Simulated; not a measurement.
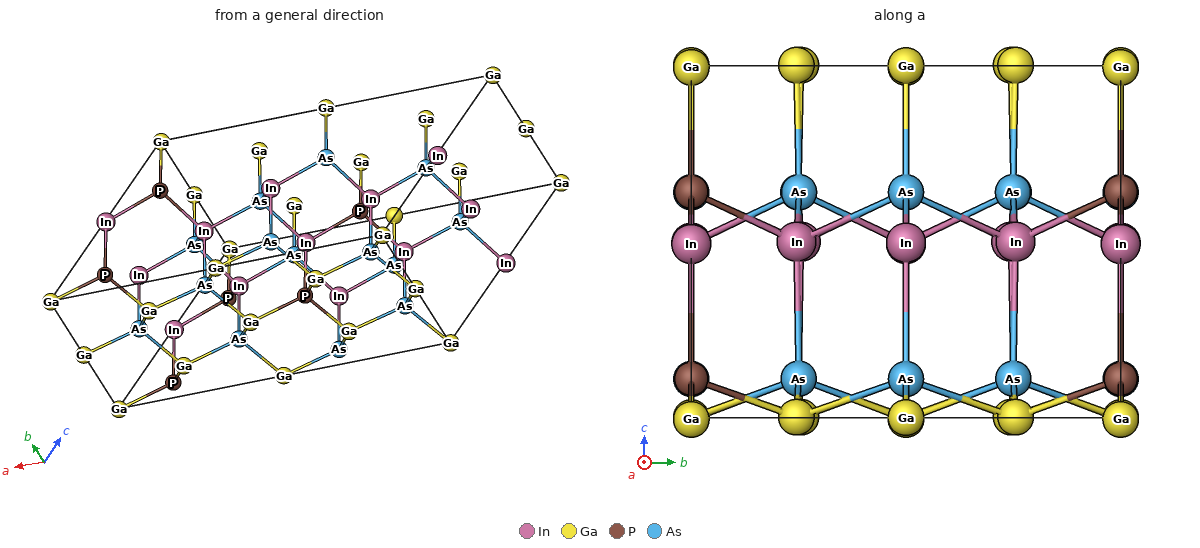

Ball-and-stick representation of a periodic structure, projected from a general direction and along the a axis. The wireframe shows the conventional unit cell.

Cell constants: a = 14.250 Å, b = 8.228 Å, c = 8.248 Å, α = 90.00°, β = 125.13°, γ = 90.00°.

A stick is drawn for As–Ga up to 3.10 Å, As–In up to 3.27 Å, Ga–P up to 2.98 Å, In–P up to 3.21 Å (cut-off distances).

The composition is In2Ga2As3P.

**State the lattice type.**

Base-centred monoclinic.

**How far does the bonding extend?**

The bonds build a three-dimensional framework.

Starting structure: a structure listed in the Materials Project, with elements exchanged, so it need not be a known form of the compound. What is shown is the relaxed result from DFT PBEsol, scalar-relativistic, plane waves, PAW.
